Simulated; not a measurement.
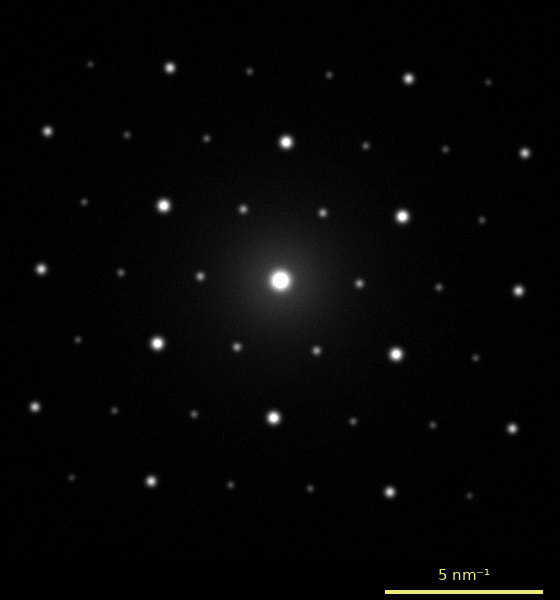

Kinematic zone-axis pattern, calculated for 200 keV electrons with B = 0.5 Å².

It belongs to BaGaSnH, space group P3m1 (No. 156), a = 4.53 Å, c = 5.21 Å (hexagonal axes). Structure: coordinates from a relaxation with DFT, PAW plane waves, pbesol.

Q: Which low-index zone axis gives this pattern?

A: The spots form a hexagonal net with both shortest vectors at d = 3.93 Å, 60.0° apart. They index as 1 -1 0 and 1 0 0, so the zone axis is [001].

Timing: the run behind this (4 atoms in its input) needed 2.7 min (wall time) on 2 threads (processor not recorded). The program was a development build.
